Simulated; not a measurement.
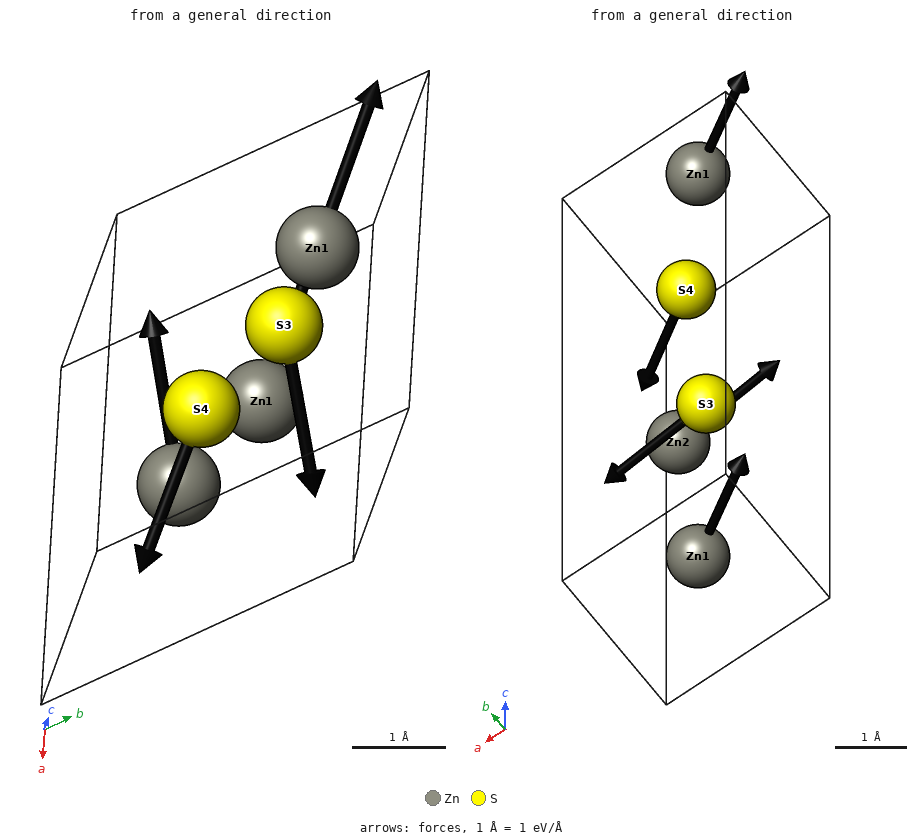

Figure: spheres-only view from two general directions. One simulation cell is framed, with atoms on its boundary repeated. The arrows are the computed forces on the atoms.

System: ZnS. Setup: unnamed code, DFT PBE, scalar-relativistic, plane waves, PAW; plane waves up to 420 eV, a 12×12×6 mesh of k-points, Gaussian smearing of 0.05 eV, no spin polarisation.

Is this an equilibrium geometry?

Answer. No. The atoms still feel forces of up to about 1.5 eV/Å, far above a usual threshold of 0.01 to 0.03 eV/Å.

Where is the maximum force, and how large is it?

Answer. Zn1, Zn2, S3 and S4, about 1.5 eV/Å.

What is the mean force per element?

Answer. Mean magnitudes: about Zn 1.5 eV/Å, S 1.5 eV/Å.

Origin of the cell: a structure as deposited in the Crystallography Open Database. The cell was then strained or its atoms displaced on purpose. The program was used for an electronic-structure calculation on it.

The PBE single point behind this (4 atoms in its input) took 38 s (wall time) on one thread of Arm Neoverse V2, with a peak memory of 0.56 GiB. The host was shared, so the time is rough. The program was a development build.
